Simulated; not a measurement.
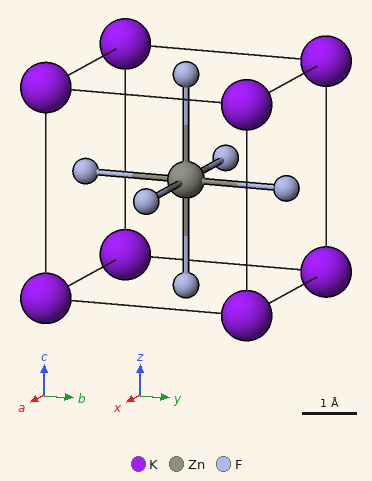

Energy scan for solid KZnF$_{3}$ (Pm-3m), in which the cell is strained equally along x and y and separately along z, with the atoms kept at their fractional coordinates. x, y and z are the Cartesian axes of the input. The picture shows the reference cell. The picture is a ball-and-stick view of the cell of the calculation, seen slightly off an axis.

Theory: DFT PBE, scalar-relativistic, plane waves, PAW. (plane-wave cutoff 420 eV; k-point mesh 6 × 6 × 6; occupations gaussian; smearing width 0.05 eV; no spin polarisation). Energies (free energies at the smearing named) are counted from the cell as listed in its source, which wasn't relaxed.

```
K Zn F
1.0
     4.05000    0.00000    0.00000
     0.00000    4.05000    0.00000
     0.00000    0.00000    4.05000
K Zn F
1 1 3
Direct
  0.00000 0.00000 0.00000
  0.50000 0.50000 0.50000
  0.50000 0.50000 0.00000
  0.00000 0.50000 0.50000
  0.50000 0.00000 0.50000
```

Q: Give the energy at each point on a grid with rows −0.050, −0.025, 0.000, 0.025, 0.050 and columns −0.050, −0.025, 0.000, 0.025, 0.050 (strain along x and y; strain along z).

A: Rows: strain along x and y; columns: strain along z; values in meV/atom.

```csv
,−0.050,−0.025,0.000,0.025,0.050
−0.050,154.4,115.9,89.0,71.0,60.3
−0.025,81.3,50.6,30.5,18.9,14.0
0.000,37.4,13.7,0.0,−5.9,−5.6
0.025,16.4,−1.1,−9.1,−9.6,−4.6
0.050,13.2,1.4,−1.5,2.7,12.1
```

In pairs of (strain along x and y; strain along z): the lowest computed point lies at (0.025, 0.025) (−9.6 meV/atom), the highest at (−0.050, −0.050) (154.4 meV/atom). The valley is tilted: raising the in-plane strain is made harder by raising the strain along z. Over the ranges scanned the energy rises more along the first axis, the in-plane strain. The pressure runs from −5.1 GPa at (0.050, 0.050) to 24.1 GPa at (−0.050, −0.050).

As a map, interpolated between the computed points (dots):

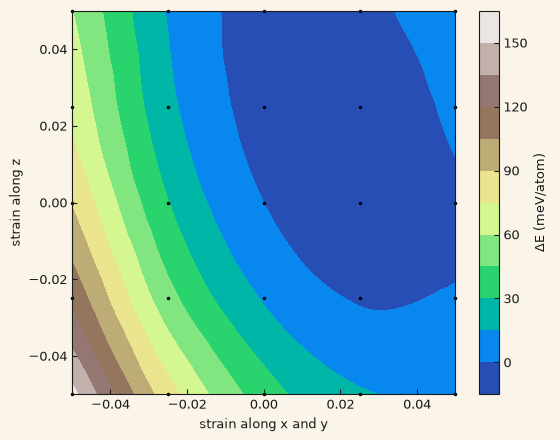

Timing: 25 of the runs behind this (PBE single point; inputs of 5 atoms) needed 2.1 to 6.1 s of wall time each (median 4.4 s), on one thread of Arm Neoverse V1. Launch command: `dft run input.yaml --threads 1 --pin off --max-ram 2560MiB --backend cpu --events-out ev --progress --plain --runs-dir out`. The hosts were shared, so the times are rough. The program was a development build.
